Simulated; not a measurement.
System: Ge.

```
Ge
1.0
    10.05300    0.00000    0.00000
    -5.02650    8.70615    0.00000
     0.00000    0.00000    5.39000
Ge
24
Direct
  0.66667 0.33333 0.04937
  0.33333 0.66667 0.38270
  0.00000 0.00000 0.71604
  0.00000 0.00000 0.28396
  0.66667 0.33333 0.61730
  0.33333 0.66667 0.95063
  0.93341 0.56324 0.09553
  0.60008 0.89657 0.42887
  0.26674 0.22991 0.76220
  0.43676 0.37017 0.09553
  0.10343 0.70350 0.42887
  0.77009 0.03684 0.76220
  0.62983 0.06659 0.09553
  0.29650 0.39992 0.42887
  0.96316 0.73326 0.76220
  0.73326 0.77009 0.23780
  0.39992 0.10343 0.57113
  0.06659 0.43676 0.90447
  0.22991 0.96316 0.23780
  0.89657 0.29650 0.57113
  0.56324 0.62983 0.90447
  0.03684 0.26674 0.23780
  0.70350 0.60008 0.57113
  0.37017 0.93341 0.90447
```

Space group R-3; a structure from a database of computed crystals, not necessarily the ambient phase; not relaxed (largest force 1.4 eV/Å); computed pressure about 2 GPa in this cell; PAW files of the earlier set (soft_1).

Theory: DFT LDA, scalar-relativistic, plane waves, PAW.

What will maps of the valence pseudo-density and electron localisation function show?

Ge–Ge (2.53 Å): ρ at the midpoint is about 0.43 e/Å³; the ELF peaks at about 0.75 between the atoms.

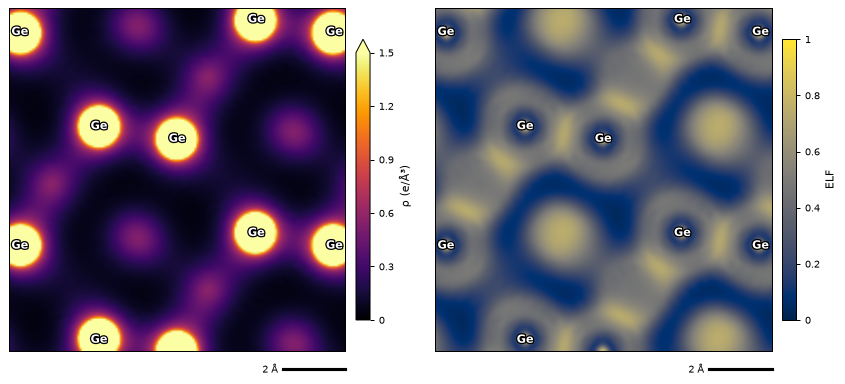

Computed valence pseudo-density and electron localisation function on the (011̄) plane of the conventional cell, in this order. Atoms just off the plane (Ge, 0.8 Å away) can leave unmarked features too.

In a PAW calculation such maps are meaningful between the atoms, not at the nuclei.

Timing: the LDA single point behind this (8 atoms in its input) needed 8.1 s of wall time on 4 threads of AMD EPYC 9R45 (Zen 5), with a peak memory of 1.2 GiB. Launch command: `dft run input.yaml --threads 4 --pin off --max-ram 8192MiB --backend cpu --events-out ev --progress --plain --runs-dir out`. The host was shared with other jobs. The program was a development build.
